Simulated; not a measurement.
```yaml
crystal:
  lattice:
    - [-6.43369, 0.00000, 0.00000]
    - [0.00000, -6.43369, 0.00000]
    - [0.00000, 0.00000, 7.87302]
  atoms:
    - { symbol: Si, position: [0.74997, 0.75255, 0.83084] }
    - { symbol: Si, position: [0.49621, 0.50088, 0.33680] }
    - { symbol: Si, position: [0.24997, 0.75556, 0.83317] }
    - { symbol: Si, position: [0.00374, 0.50088, 0.33680] }
    - { symbol: Si, position: [0.74997, 0.24922, 0.83084] }
    - { symbol: Si, position: [0.46457, 0.00089, 0.34065] }
    - { symbol: Si, position: [0.24997, 0.24620, 0.83317] }
    - { symbol: Si, position: [0.03538, 0.00089, 0.34065] }
    - { symbol: Si, position: [0.74997, 0.71547, 0.15879] }
    - { symbol: Si, position: [0.50465, 0.50088, 0.66626] }
    - { symbol: Si, position: [0.24997, 0.74712, 0.16263] }
    - { symbol: Si, position: [0.99529, 0.50088, 0.66626] }
    - { symbol: Si, position: [0.74997, 0.28630, 0.15879] }
    - { symbol: Si, position: [0.50164, 0.00088, 0.66859] }
    - { symbol: Si, position: [0.24997, 0.25464, 0.16263] }
    - { symbol: Si, position: [0.99831, 0.00088, 0.66859] }
    - { symbol: Mo, position: [0.49752, 0.50088, 0.99758] }
    - { symbol: Mo, position: [0.24997, 0.25333, 0.50186] }
    - { symbol: Mo, position: [0.00242, 0.50088, 0.99758] }
    - { symbol: Mo, position: [0.74997, 0.25417, 0.49751] }
    - { symbol: Mo, position: [0.49668, 0.00088, 0.00192] }
    - { symbol: Mo, position: [0.24997, 0.74844, 0.50186] }
    - { symbol: Mo, position: [0.00326, 0.00088, 0.00192] }
    - { symbol: Mo, position: [0.74997, 0.74759, 0.49751] }
    - { symbol: B, position: [0.74997, 0.00088, 0.24971] }
```

Computed without spin polarisation.

All numbers below come from DFT PBE, scalar-relativistic, plane waves, PAW.

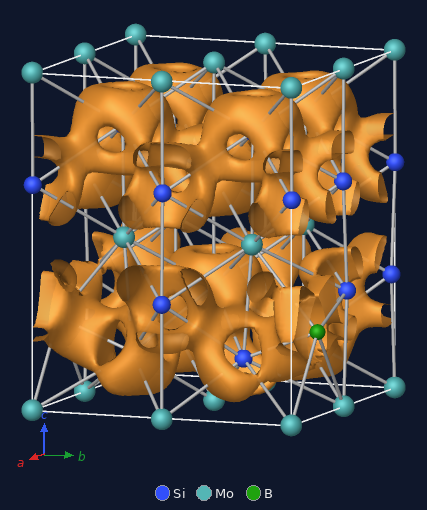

Si₁₆BMo₈ (cell with a defect). Isosurface of the electron localisation function at 0.6 (orange), seen slightly off an axis. Only the valence region is drawn (cores and ρ < 0.01 e/Å³ removed). Sticks mark near contacts.

Describe the localisation domains.

The ELF exceeds this value in sheets that run through the cell in two directions, counted in one cell of 25 atoms. Regions shared between cells count once.

Values along some short contacts:
Si–B (1.97 Å): the ELF peaks at about 0.85 between the atoms. Si–Mo (2.48 Å): the ELF peaks at about 0.75 in the valence shell of Si, 0.9 Å from its nucleus, and is about 0.45 at the midpoint.

The PBE relaxation behind this (25 atoms in its input) took 73 s on 4 threads of Intel Xeon 6975P-C (Granite Rapids), with a peak memory of 1.5 GiB. The command was `dft run input.yaml --threads 4 --pin off --max-ram 10240MiB --backend cpu --events-out ev --progress --plain --runs-dir out`. The host was shared with other jobs. The program was a development build.
